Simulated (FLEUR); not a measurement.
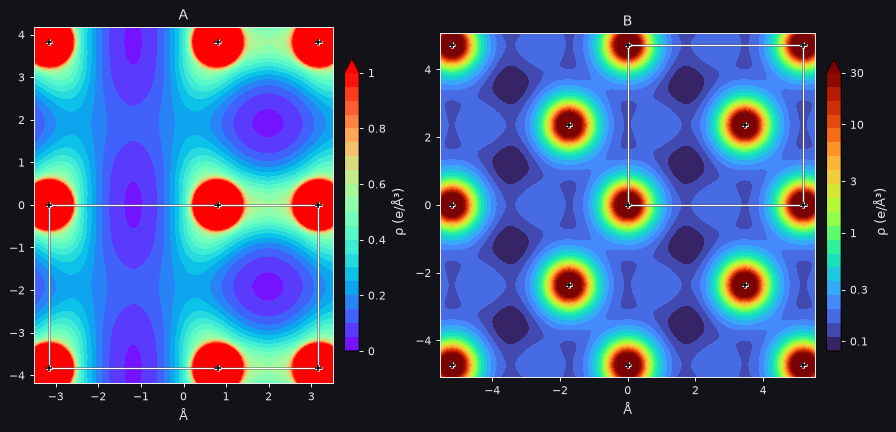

The electron density of 2 systems, each on a plane through atoms (crosses mark nuclei in the plane).

Method: Kohn-Sham DFT of a periodic cell, LDA, all-electron in FLEUR.

System 1: Si, the (11̄0) plane of the conventional cell. Space group P6₃/mmc; a cell that goes back to a database of computed crystals (as listed there, or changed since), not necessarily the ambient phase.

System 2: Ge, the (100) plane of the conventional cell. Space group Cmcm; a cell that goes back to a database of computed crystals (as listed there, or changed since), not necessarily the ambient phase.

Q: Which map belongs to which system?

A: Panel A is system 1, Si: the plane holds Si. Si–Si (2.37 Å): the density is about 0.55 e/Å³ at the midpoint. Panel B is system 2, Ge: the plane holds Ge. Ge–Ge (2.93 Å): ρ is about 0.21 e/Å³ halfway.

Run times: of two timed runs behind this (LDA band structure; inputs of 2 to 4 atoms), the shorter took 73 s of wall time and the longer 1.9 min, on 1 to 4 threads or MPI ranks of Arm Neoverse V2 or Intel Xeon at 2.5 GHz (Skylake/Cascade Lake). The hosts were shared, so the times are rough.
